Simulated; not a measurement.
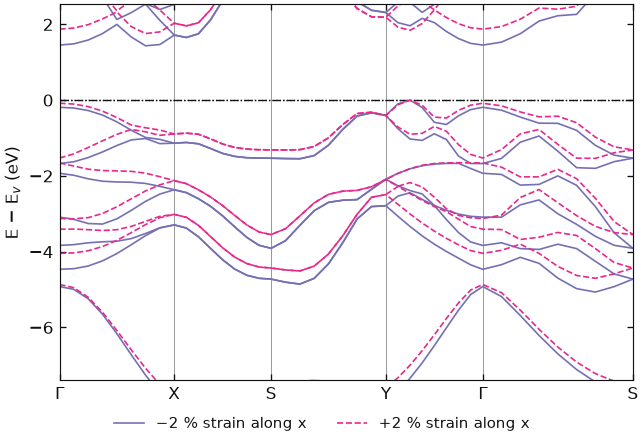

Band structures of GeS (slab), 4 atoms in the cell, in two conditions, on a common k axis. Each is counted from its own valence-band top. Computed with an electronic-structure code: DFT PBE+D3(BJ), scalar-relativistic, plane waves, PAW, no spin polarisation.

What does the change do to the gap?

Answer. With −2 % strain along x the gap along the path is 1.44 eV, indirect; with +2 % strain along x the gap along the path is 1.76 eV, indirect. The change is 0.32 eV from the first to the second.

The top valence band spans 1.5 eV in the first set and 1.3 eV in the second.

Run times: of two timed runs behind this (PBE+D3(BJ) relaxation), the shorter took 30 s of wall time and the longer 34 s, on 2 threads of Intel Xeon Platinum 8375C (Ice Lake). Shared hosts; development build.
